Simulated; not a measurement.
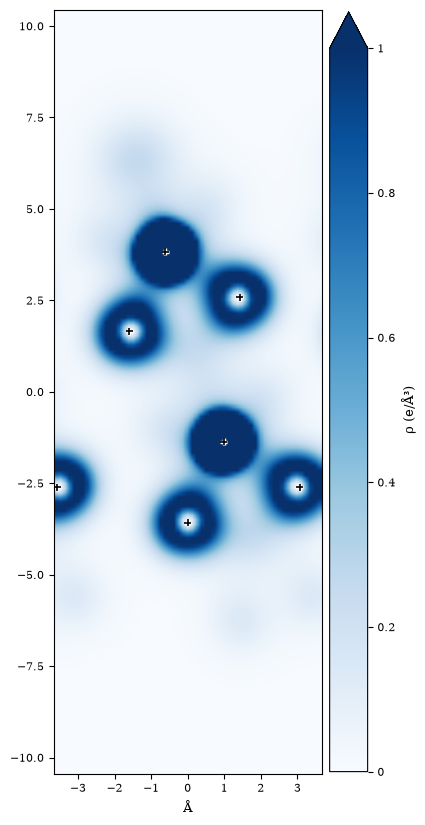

The valence charge density (pseudo) on a plane through atoms (crosses mark nuclei in the plane).

Method: DFT PBEsol, scalar-relativistic, plane waves, PAW.

Candidates:
A. Ti3AlC, a = 4.14 Å, b = 4.14 Å, c = 4.14 Å, α = 90.00°, β = 90.00°, γ = 90.00°. Space group Pm-3m; a cell that goes back to a database of computed crystals (as listed there, or changed since), not necessarily the ambient phase; computed without spin polarisation.
B. WS2 (slab), a = 3.15 Å, b = 6.62 Å, c = 27.66 Å, α = 90.00°, β = 90.00°, γ = 90.00°. 

**Which system is this?**

Candidate B: WS2 on the (100) plane of the calculation cell, a cut from vacuum to vacuum, which holds S and W. W–S (2.39 Å): ρ at the midpoint is about 0.65 e/Å³.

Of two timed runs behind this (inputs of 5 to 15 atoms), the shorter took 8.4 s of wall time and the longer 7.2 min, on 2 threads of Arm Neoverse V2 or Intel Xeon 6975P-C (Granite Rapids). The hosts were shared, so the times are rough. The program was a development build.
